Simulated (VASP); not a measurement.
## Ti₃AlC: optical-spectrum calculation (part 1 of 3)

Ti₃AlC (Pm-3m, 5 atoms in the cell), computed with Kohn-Sham DFT of a periodic cell, AM05 with D4, VASP PAW PBE potentials, recommended, no spin polarisation (VASP 6.6.1).

The structure derives from a Materials Project entry.

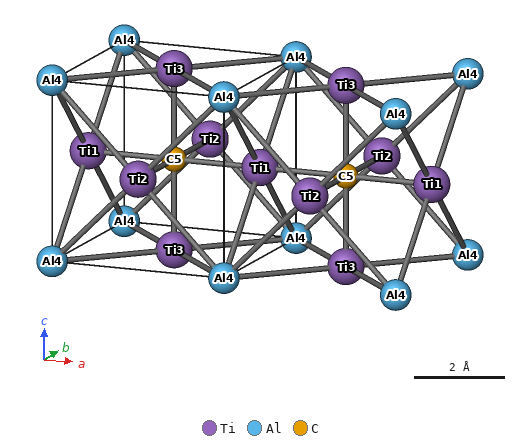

The structure (ball-and-stick view of the cell of the calculation, repeated 2 × 1 × 1, seen slightly off an axis; atoms are numbered from 1 in the order of the input).

Key numbers:

| quantity | value |
| --- | --- |
| outcome | converged |
| space group (tolerance 0.01 Å) | Pm-3m (221) |
| electrons treated | 43 |
| free energy | −41.6614 eV |
| dispersion energy | −0.7275 eV |
| Fermi energy of the self-consistent step | 8.414 eV |
| gap on the k-point mesh | none (metallic) |
| pressure | −5.85 GPa |
| largest force (length of the vector) | under 0.001 eV/Å |
| hardware | 1 thread of Intel Xeon (Granite Rapids), 96 GiB of memory available, shared host |
| wall time | 23 s |
| peak memory | 0.22 GiB |

Settings noted for this run: ENCUT set to 400; ISMEAR set to 0; SIGMA set to 0.1. The settings depart from the standard set-up of this series, which can bear on the numbers.

INCAR:
```
SYSTEM = Ti3AlC
ALGO = Normal ; CSHIFT = 0.1
EDIFF = 1E-6 ; ENCUT = 400
GGA = AM ; ISIF = 2
ISMEAR = 0 ; IVDW = 13
LASPH = .TRUE. ; LCHARG = .FALSE.
LOPTICS = .TRUE. ; LREAL = .FALSE.
LWAVE = .FALSE. ; NBANDS = 46
NEDOS = 1000 ; NELM = 80
PREC = Accurate ; SIGMA = 0.1
```

KPOINTS:
```
k-points
0
G
  7 7 7
  0 0 0
```

POSCAR:
```
Ti3AlC
1.0
    4.1699373300      0.0000000000      0.0000000000
    0.0000000000      4.1699373300      0.0000000000
    0.0000000000      0.0000000000      4.1699373300
Ti Al C
3 1 1
Cartesian
    0.0000000000      2.0849686650      2.0849686650
    2.0849686650      0.0000000000      2.0849686650
    2.0849686650      2.0849686650      0.0000000000
    0.0000000000      0.0000000000      0.0000000000
    2.0849686650      2.0849686650      2.0849686650
```

Launched with:
```bash
cat potpaw_PBE.64/Ti_sv/POTCAR potpaw_PBE.64/Al/POTCAR potpaw_PBE.64/C/POTCAR > POTCAR
mpirun -np 1 vasp_std > vasp.out
```

OSZICAR:
```
N       E                     dE             d eps       ncg     rms          rms(c)
DAV:   1     0.495381216479E+03    0.49538E+03   -0.15568E+04  1888   0.902E+02
DAV:   2     0.127796395830E+02   -0.48260E+03   -0.45321E+03  1846   0.325E+02
DAV:   3    -0.442955878444E+02   -0.57075E+02   -0.55515E+02  2364   0.106E+02
DAV:   4    -0.505126217341E+02   -0.62170E+01   -0.60623E+01  2786   0.295E+01
DAV:   5    -0.506986174408E+02   -0.18600E+00   -0.18594E+00  2238   0.481E+00    0.239E+01
DAV:   6    -0.411046028474E+02    0.95940E+01   -0.18495E+01  2300   0.355E+01    0.537E+00
DAV:   7    -0.409986769086E+02    0.10593E+00   -0.30281E+00  2078   0.951E+00    0.474E+00
DAV:   8    -0.409469197126E+02    0.51757E-01   -0.53372E-01  2226   0.365E+00    0.148E+00
DAV:   9    -0.409322526347E+02    0.14667E-01   -0.54532E-02  2282   0.165E+00    0.560E-01
DAV:  10    -0.409338137681E+02   -0.15611E-02   -0.32020E-03  2106   0.324E-01    0.224E-01
DAV:  11    -0.409338858457E+02   -0.72078E-04   -0.68889E-04  2428   0.160E-01    0.578E-02
DAV:  12    -0.409339128500E+02   -0.27004E-04   -0.70971E-05  2262   0.459E-02    0.169E-02
DAV:  13    -0.409339074841E+02    0.53659E-05   -0.10900E-05  2296   0.236E-02    0.448E-03
DAV:  14    -0.409339078843E+02   -0.40021E-06   -0.70779E-07  1450   0.518E-03
   1 F= -.41661432E+02 E0= -.41654059E+02  d E =-.147472E-01
 imaginary and real dielectric function
```

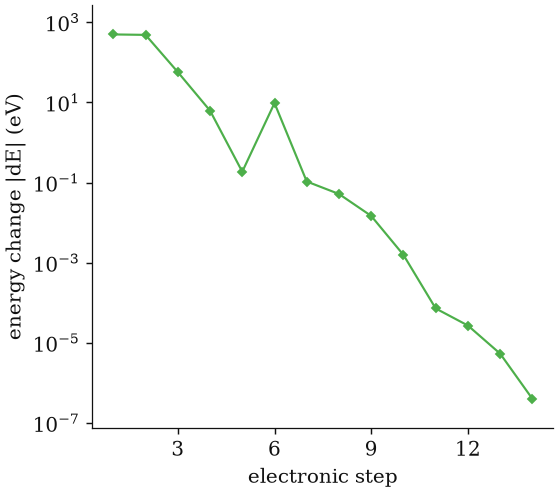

Convergence of the self-consistent field: energy change |dE| against the electronic step. It takes 14 electronic steps. The density is held fixed in the first few steps, and dE rises again when its update begins.

Parts of OUTCAR:
```
SYSTEM = Ti3AlC
   EDIFF = 1E-6
   ENCUT = 400
   GGA = AM
   ISIF = 2
   ISMEAR = 0
   IVDW = 13
   LASPH = .TRUE.
   LREAL = .FALSE.
   NELM = 80
   PREC = Accurate

 ion  position               nearest neighbor table
   1  0.000  0.500  0.500-   5 2.08   5 2.08   4 2.95   4 2.95   4 2.95   4 2.95
   2  0.500  0.000  0.500-   5 2.08   5 2.08   4 2.95   4 2.95   4 2.95   4 2.95
   3  0.500  0.500  0.000-   5 2.08   5 2.08   4 2.95   4 2.95   4 2.95   4 2.95
   4  0.000  0.000  0.000-   1 2.95   2 2.95   3 2.95   1 2.95   2 2.95   1 2.95   3 2.95   1 2.95
                             2 2.95   3 2.95   2 2.95   3 2.95
   5  0.500  0.500  0.500-   1 2.08   2 2.08   3 2.08   3 2.08   2 2.08   1 2.08

  LATTYP: Found a simple cubic cell.
 ALAT       =     4.1699373300

  Lattice vectors:

 A1 = (   4.1699373300,   0.0000000000,   0.0000000000)
 A2 = (   0.0000000000,   4.1699373300,   0.0000000000)
 A3 = (   0.0000000000,   0.0000000000,   4.1699373300)

Analysis of symmetry for initial positions (statically):
=====================================================================
 Subroutine PRICEL returns:
 Original cell was already a primitive cell.

 Routine SETGRP: Setting up the symmetry group for a
 simple cubic supercell.

 Subroutine GETGRP returns: Found 48 space group operations
 (whereof 48 operations were pure point group operations)
 out of a pool of 48 trial point group operations.

The static configuration has the point symmetry O_h .

Analysis of symmetry for dynamics (positions and initial velocities):
=====================================================================
 Subroutine PRICEL returns:
 Original cell was already a primitive cell.

 Routine SETGRP: Setting up the symmetry group for a
 simple cubic supercell.

 Subroutine GETGRP returns: Found 48 space group operations
 (whereof 48 operations were pure point group operations)
 out of a pool of 48 trial point group operations.

The dynamic configuration has the point symmetry O_h .

 Subroutine INISYM returns: Found 48 space group operations
 (whereof 48 operations are pure point group operations),
 and found     1 'primitive' translations

----------------------------------------------------------------------------------------

                                     Primitive cell

  volume of cell :      72.5084

  direct lattice vectors                    reciprocal lattice vectors
     4.169937330  0.000000000  0.000000000     0.239811758  0.000000000  0.000000000
     0.000000000  4.169937330  0.000000000     0.000000000  0.239811758  0.000000000
     0.000000000  0.000000000  4.169937330     0.000000000  0.000000000  0.239811758

  length of vectors
     4.169937330  4.169937330  4.169937330     0.239811758  0.239811758  0.239811758

  position of ions in fractional coordinates (direct lattice)
     0.000000000  0.500000000  0.500000000
     0.500000000  0.000000000  0.500000000
     0.500000000  0.500000000  0.000000000
     0.000000000  0.000000000  0.000000000
     0.500000000  0.500000000  0.500000000

  ion indices of the primitive-cell ions
   primitive index   ion index
                 1           1
                 2           2
                 3           3
                 4           4
                 5           5

----------------------------------------------------------------------------------------

 KPOINTS: k-points

Automatic generation of k-mesh.
 Grid dimensions read from file:
 generate k-points for:    7    7    7

 Generating k-lattice:

  Cartesian coordinates                     Fractional coordinates (reciprocal lattice)
     0.034258823  0.000000000  0.000000000     0.142857143  0.000000000  0.000000000
     0.000000000  0.034258823  0.000000000     0.000000000  0.142857143  0.000000000
     0.000000000  0.000000000  0.034258823     0.000000000  0.000000000  0.142857143

  Length of vectors
     0.034258823  0.034258823  0.034258823

  Shift w.r.t. Gamma in fractional coordinates (k-lattice)
     0.000000000  0.000000000  0.000000000

 Subroutine IBZKPT returns following result:
 ===========================================

 Found     20 irreducible k-points:

 Following reciprocal coordinates:
            Coordinates               Weight
  0.000000  0.000000  0.000000      1.000000
  0.142857  0.000000  0.000000      6.000000
  0.285714  0.000000  0.000000      6.000000
  0.428571  0.000000  0.000000      6.000000
  0.142857  0.142857  0.000000     12.000000
  0.285714  0.142857  0.000000     24.000000
  0.428571  0.142857  0.000000     24.000000
  0.285714  0.285714  0.000000     12.000000
  0.428571  0.285714  0.000000     24.000000
  0.428571  0.428571  0.000000     12.000000
  0.142857  0.142857  0.142857      8.000000
  0.285714  0.142857  0.142857     24.000000
  0.428571  0.142857  0.142857     24.000000
  0.285714  0.285714  0.142857     24.000000
  0.428571  0.285714  0.142857     48.000000
  0.428571  0.428571  0.142857     24.000000
  0.285714  0.285714  0.285714      8.000000
  0.428571  0.285714  0.285714     24.000000
  0.428571  0.428571  0.285714     24.000000
  0.428571  0.428571  0.428571      8.000000
   k-points           NKPTS =     20   k-points in BZ     NKDIM =     20   number of bands    NBANDS=     46
   number of dos      NEDOS =   1000   number of ions     NIONS =      5
   total plane-waves  NPLWV =  21952
   dimension x,y,z NGX =    28 NGY =   28 NGZ =   28
   dimension x,y,z NGXF=    56 NGYF=   56 NGZF=   56
   ions per type =               3   1   1
   NGX,Y,Z   is equivalent  to a cutoff of  11.16, 11.16, 11.16 a.u.
   NGXF,Y,Z  is equivalent  to a cutoff of  22.33, 22.33, 22.33 a.u.
 SYSTEM =  Ti3AlC
   PREC   = accura    normal or accurate (medium, high low for compatibility)
   ISTART =      0    job   : 0-new  1-cont  2-samecut
   ICHARG =      2    charge: 1-file 2-atom 10-const
   ISPIN  =      1    spin polarized calculation?
   LNONCOLLINEAR =      F non collinear calculations
   LSORBIT =      F    spin-orbit coupling
   LASPH  =      T    aspherical Exc in radial PAW
   ENCUT  =  400.0 eV  29.40 Ry    5.42 a.u.   6.80  6.80  6.80*2*pi/ulx,y,z
   NELM   =     80;   NELMIN=  2; NELMDL= -5     # of ELM steps
   EDIFF  = 0.1E-05   stopping-criterion for ELM
   LREAL  =      F    real-space projection
   EDIFFG = 0.1E-04   stopping-criterion for IOM
   NSW    =      0    number of steps for IOM
   IBRION =     -1    ionic relax: 0-MD 1-quasi-New 2-CG
   NFREE  =      0    steps in history (QN), initial steepest desc. (CG)
   ISIF   =      2    stress and relaxation
   ISYM   =      2    0-nonsym 1-usesym 2-fastsym
   POTIM  = 0.5000    time-step for ionic-motion
   TEBEG  =    0.0;   TEEND  =   0.0 temperature during run
   PSTRESS=    0.0 pullay stress
   NELECT =      43.0000    total number of electrons
   NUPDOWN=      -1.0000    fix difference up-down
   EMIN   =  10.00;   EMAX   =-10.00  energy-range for DOS
   EFERMI =   0.00;   METHOD = LEGACY
   ISMEAR =     0;   SIGMA  =   0.10  broadening in eV -4-tet -1-fermi 0-gaus
   EFERMI_NEDOS =   21; number of points for ismear=-14 and -15
   IALGO  =     38    algorithm
   IMIX   =      4    mixing-type and parameters
     AMIX     =   0.40;   BMIX     =  1.00
     AMIX_MAG =   1.60;   BMIX_MAG =  1.00
  volume/ion in A,a.u.               =      14.50        97.86
  Fermi-wavevector in a.u.,A,eV,Ry     =   1.375418  2.599164 25.739167  1.891775
  Thomas-Fermi vector in A             =   2.500756
   LORBIT       =      0    0 simple, 1 ext, 2 COOP (PROOUT), +10 PAW based schemes
   GGA     = AM    functional components
   LHFCALC =     F    Hartree Fock is set to
   AEXX    =    0.0000 exact exchange contribution
   IVDW    =    13    specifies the selected vdW correction
   VDW_S6         =  1.00000000  s6, scaling of the dipole-dipole dispersion
   VDW_S8         =  1.71885838  s8, scaling of the dipole-quadrupole dispersion
   VDW_A1         =  0.47901431  a1, scaling of the critical radii
   VDW_A2         =  5.96771581  a2, offset of the critical radii
   VDW_S9         =  1.00000000  s9, scaling of the three-body dispersion
   VDW_RADIUS     = 31.75063494  two-body interaction cutoff (in Angstroms)
   VDW_CNRADIUS   = 15.87531747  CN, coordination number cutoff (in Angstroms)
   LEPSILON=     F    determine dielectric tensor
   LRPA    =     F    only Hartree local field effects (RPA)
 non-spin polarized calculation
 Gauss-broadening in eV      SIGMA  =   0.10
  energy-cutoff  :      400.00
  volume of cell :       72.51
 maximum number of plane-waves:      1357
 NGX is ok and might be reduce to    28
   NGX = 13   NGY = 13   NGZ = 13

 number of electron      42.9999984 magnetization

 Free energy of the ion-electron system (eV)
  ---------------------------------------------------
  ext. energy  EPLUGINS =         0.00000000
  ---------------------------------------------------
  free energy    TOTEN  =       -40.93390788 eV

  energy without entropy =      -40.91916072  energy(sigma->0) =      -40.92653430

 E-fermi :   8.4140     XC(G=0): -11.5442     alpha+bet :-16.3901

 val. band max:        8.4061026824   @ k =   0.4286   0.4286   0.0000
 cond. band min:       8.4374312501   @ k =   0.4286   0.2857   0.2857
 fundamental gap:      0.0313285677
 Fermi energy:         8.4139523600

 k-point     1 :       0.0000    0.0000    0.0000
  band No.  band energies     occupation
      1     -48.1836      2.00000
      2     -48.0694      2.00000
      3     -48.0694      2.00000
      4     -24.8013      2.00000
      5     -24.8013      2.00000
      6     -24.8013      2.00000
      7     -24.5455      2.00000
      8     -24.5455      2.00000
      9     -24.5455      2.00000
     10     -24.3676      2.00000
     11     -24.3676      2.00000
     12     -24.3676      2.00000
     13      -3.3443      2.00000
     14       1.5201      2.00000
     15       6.5107      2.00000
     16       6.5107      2.00000
     17       6.5107      2.00000
     18       6.6229      2.00000
     19       6.6229      2.00000
     20       6.9008      2.00000
     21       6.9008      2.00000
     22       6.9008      2.00000
     23       9.8042      0.00000
     24       9.8042      0.00000
     25       9.8042      0.00000
     26      10.5438      0.00000
     27      10.5438      0.00000
     28      10.8431      0.00000
     29      10.8431      0.00000
     30      10.8431      0.00000
     31      11.5376      0.00000
     32      11.8822      0.00000
     33      11.8822      0.00000

 k-point     2 :       0.1429    0.0000    0.0000
  band No.  band energies     occupation
      1     -48.1784      2.00000
      2     -48.0739      2.00000
      3     -48.0689      2.00000
      4     -24.7891      2.00000
      5     -24.7891      2.00000
      6     -24.7828      2.00000
      7     -24.5493      2.00000
      8     -24.5493      2.00000
      9     -24.5469      2.00000
     10     -24.3912      2.00000
     11     -24.3762      2.00000
     12     -24.3762      2.00000
     13      -3.2091      2.00000
     14       1.6449      2.00000
     15       5.7243      2.00000
     16       6.3014      2.00000
     17       6.3014      2.00000
     18       6.7941      2.00000
     19       6.7958      2.00000
     20       6.9718      2.00000
     21       6.9826      2.00000
     22       6.9826      2.00000
     23       9.6135      0.00000
     24       9.6908      0.00000
     25       9.7226      0.00000
     26       9.7226      0.00000
     27      10.5516      0.00000
     28      11.3064      0.00000
     29      11.3064      0.00000
     30      11.3779      0.00000
     31      11.7404      0.00000
     32      11.8709      0.00000
     33      11.8709      0.00000

 k-point     3 :       0.2857    0.0000    0.0000
  band No.  band energies     occupation
      1     -48.1648      2.00000
      2     -48.0874      2.00000
      3     -48.0689      2.00000
      4     -24.7575      2.00000
      5     -24.7575      2.00000
      6     -24.7302      2.00000
      7     -24.5617      2.00000
      8     -24.5617      2.00000
      9     -24.5502      2.00000
     10     -24.4554      2.00000
     11     -24.3960      2.00000
     12     -24.3960      2.00000
     13      -2.8705      2.00000
     14       1.9287      2.00000
     15       4.7977      2.00000
     16       6.0090      2.00000
     17       6.0090      2.00000
     18       6.2168      2.00000
     19       6.9761      2.00000
     20       6.9761      2.00000
     21       7.1546      2.00000
     22       7.2521      2.00000
     23       9.1045      0.00000
     24       9.4133      0.00000
     25       9.7676      0.00000
     26       9.7676      0.00000
     27      10.5429      0.00000
     28      10.9514      0.00000
     29      11.7133      0.00000
     30      11.7133      0.00000
     31      11.8840      0.00000
     32      12.3456      0.00000
     33      12.4041      0.00000

 k-point     4 :       0.4286    0.0000    0.0000
  band No.  band energies     occupation
      1     -48.1486      2.00000
      2     -48.1035      2.00000
      3     -48.0685      2.00000
      4     -24.7248      2.00000
      5     -24.7248      2.00000
      6     -24.6551      2.00000
      7     -24.5791      2.00000
      8     -24.5791      2.00000
      9     -24.5528      2.00000
     10     -24.5397      2.00000
     11     -24.4119      2.00000
     12     -24.4119      2.00000
     13      -2.5500      2.00000
     14       2.0876      2.00000
     15       4.5366      2.00000
     16       5.2623      2.00000
     17       5.8358      2.00000
     18       5.8358      2.00000
     19       6.9132      2.00000
     20       6.9132      2.00000
     21       7.3379      2.00000
     22       7.7586      2.00000
     23       9.0805      0.00000
     24       9.1555      0.00000
     25       9.8849      0.00000
     26       9.8849      0.00000
     27      10.2861      0.00000
     28      10.6999      0.00000
     29      11.6825      0.00000
     30      11.6825      0.00000
     31      11.8850      0.00000
     32      12.4730      0.00000
     33      13.4890      0.00000

 k-point     5 :       0.1429    0.1429    0.0000
  band No.  band energies     occupation
      1     -48.1736      2.00000
      2     -48.0761      2.00000
      3     -48.0713      2.00000
      4     -24.7989      2.00000
      5     -24.7767      2.00000
      6     -24.7464      2.00000
      7     -24.5694      2.00000
      8     -24.5524      2.00000
      9     -24.5323      2.00000
     10     -24.4291      2.00000
     11     -24.3858      2.00000
     12     -24.3656      2.00000
     13      -3.0744      2.00000
     14       1.7698      2.00000
     15       5.4828      2.00000
     16       5.8992      2.00000
     17       6.1186      2.00000
     18       6.6130      2.00000
     19       6.8078      2.00000
     20       6.9769      2.00000
     21       7.1273      2.00000
     22       7.2140      2.00000
     23       9.4131      0.00000
     24       9.5263      0.00000
     25       9.6550      0.00000
     26       9.9150      0.00000
     27      10.2764      0.00000
     28      11.1826      0.00000
     29      11.4666      0.00000
     30      11.6072      0.00000
     31      11.6880      0.00000
     32      11.8782      0.00000
     33      12.0783      0.00000

 [... the levels of 14 k-points are left out ...]
```
